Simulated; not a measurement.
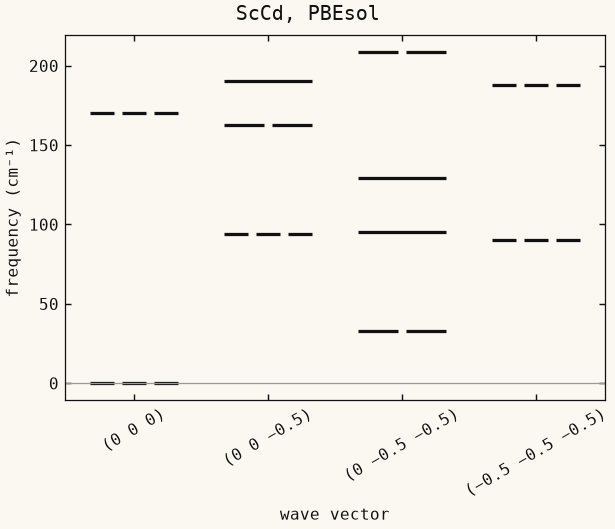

Method: harmonic phonon frequencies at the irreducible points of a q mesh with atoms at rest in the given cell, q in fractions of the reciprocal cell vectors, no long-range term at q = 0, imaginary frequencies are negative, the first points where there are many; plane waves with PAW datasets. Level: PBEsol, no spin polarisation.

wave cutoff 420 eV; k mesh 12×12×12; occupations Fermi–Dirac; smearing width 0.15 eV; volume relative to the relaxed cell 1.02; phonon method linear response; q mesh 2×2×2.

Starting cell:
```
CELL_PARAMETERS angstrom
3.50905 0.00000 0.00000
0.00000 3.50905 0.00000
0.00000 0.00000 3.50905
ATOMIC_POSITIONS crystal
Sc 0.50000 0.50000 0.50000
Cd 0.00000 0.00000 0.00000
```

Phonon frequencies at several wave vectors (in fractions of the reciprocal vectors of the given cell) for ScCd, space group Pm-3m (No. 221). Imaginary frequencies are drawn as negative.

No frequency is imaginary, so the structure is stable to these displacements at the wave vectors computed. The highest mode among the wave vectors computed lies at 208.6 cm⁻¹, at (0 −0.5 −0.5).

Limits of the calculation: levels loosely converged; metal sensitive to the k mesh.

Input file:
```
crystal:
  lattice:
    - [3.5090522141, 0.0, 0.0]
    - [0.0, 3.5090522141, 0.0]
    - [0.0, 0.0, 3.5090522141]
  atoms:
    - { symbol: Sc, position: [0.5, 0.5, 0.5] }
    - { symbol: Cd, position: [0.0, 0.0, 0.0] }
basis:
  ecutwfc: 420
kpoints:
  mp_grid: { grid: [12, 12, 12] }
hamiltonian:
  xc: pbesol
scf:
  occupations: { method: fermi_dirac, width: 0.15 }
output:
  eigenvalues: true
phonons:
  method: dfpt
  qmesh: [2, 2, 2]
  temperatures: { t_max: 1000, t_step: 100 }
  qpath:
    path:
      - [[0.0, 0.0, 0.0], [0.0, 0.5, 0.0], [0.5, 0.5, 0.0], [0.0, 0.0, 0.0], [0.5, 0.5, 0.5], [0.0, 0.5, 0.0]]
      - [[0.5, 0.5, 0.5], [0.5, 0.5, 0.0]]
    npoints: 8
```

The PBEsol phonon run behind this took 82 s of wall time on 2 threads (processor not recorded). The program was a development build.
